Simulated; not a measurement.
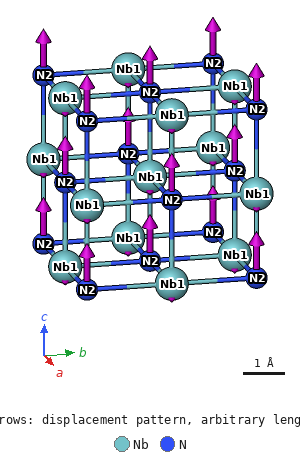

The lowest optical mode of solid NbN at 0.98 times its rest volume, space group Fm-3m (No. 225), at the zone centre. The purple arrows give the relative displacements of the atoms. A ball-and-stick model of the conventional cell (4 times the calculation's cell), seen slightly off an axis. Lengths and directions refer to the drawn axes.

Theory: DFT LDA, scalar-relativistic, plane waves, PAW.

Input
```yaml
crystal:
  lattice:
    - [0.0, 2.1639253146, 2.1639253146]
    - [2.1639253146, 0.0, 2.1639253146]
    - [2.1639253146, 2.1639253146, 0.0]
  atoms:
    - { symbol: Nb, position: [0.5, 0.5, 0.5] }
    - { symbol: "N", position: [0.0, 0.0, 0.0] }
basis:
  ecutwfc: 420
kpoints:
  mp_grid: { grid: [16, 16, 16] }
hamiltonian:
  xc: lda
scf:
  occupations: { method: fermi_dirac, width: 0.15 }
output:
  eigenvalues: true
phonons:
  method: dfpt
  eigenvectors: true
```

Launched with:
```bash
dft run input.yaml --threads 1 --pin off --max-ram 3072MiB --backend cpu --events-out ev --progress --plain --runs-dir out
```

The frequencies depend somewhat on the k-mesh and the smearing.

Is this crystal at a minimum with respect to the drawn distortion?

Yes: this softest mode has a real frequency, and so have all others here. That speaks for this wave vector alone: the rest of the zone isn't judged here. This is the T₁u mode (triply degenerate; one member of the set is drawn) at 447 cm⁻¹, the only optical level, infrared-active by symmetry. The N sublattice moves against the Nb sublattice, along c; it stretches short N–Nb bonds (2.16 Å); the kinetic energy is shared as N 87 %, Nb 13 %. In this calculation the crystal has no gap, so free carriers would screen its infrared response.

Cost: the LDA phonon run behind this took 15 s (wall time) on one thread of Intel Xeon 6975P-C (Granite Rapids), with a peak memory of 0.64 GiB. The host was shared, so the time is rough. The program was a development build.
